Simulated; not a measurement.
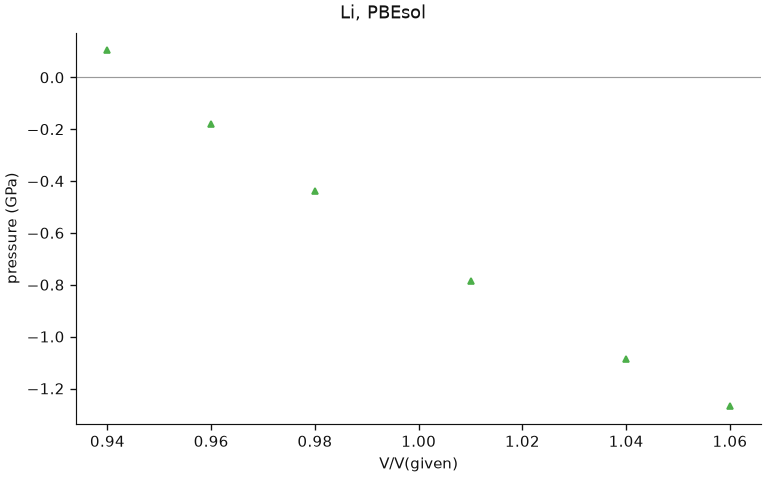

Plotted: pressure against V/V(given) for Li, space group Fm-3m (No. 225).

Cell as given: a = 3.114 Å, b = 3.114 Å, c = 3.114 Å, α = 60.00°, β = 60.00°, γ = 60.00°; 1 atom.

Method: periodic Kohn-Sham DFT of a crystal at fixed atoms, scaled to the stated factor times the given cell; pressure positive in compression. Level: PBEsol.

```
       setting            value
        method  frozen-core PAW
    relativity           scalar
        k mesh         13×13×13
   occupations      Fermi–Dirac
smearing width          0.08 eV
   wave cutoff           420 eV
       PAW set           soft_2
```

V(given) is 21.35 Å³/atom.

The points at V/V(given) 0.99 and 1.02 are left out of the plot. What values does the calculation give there?

| V/V(given) | pressure (GPa) |
| --- | --- |
| 0.99 | −0.558 |
| 1.02 | −0.889 |

Caveats: PAW files made with PBE.

Cost: 8 timed runs behind this took 0.88 to 1.1 s of wall time each (median 1.1 s), on one thread of Arm Neoverse V2. The hosts were shared, so the times are rough. The program was a development build.
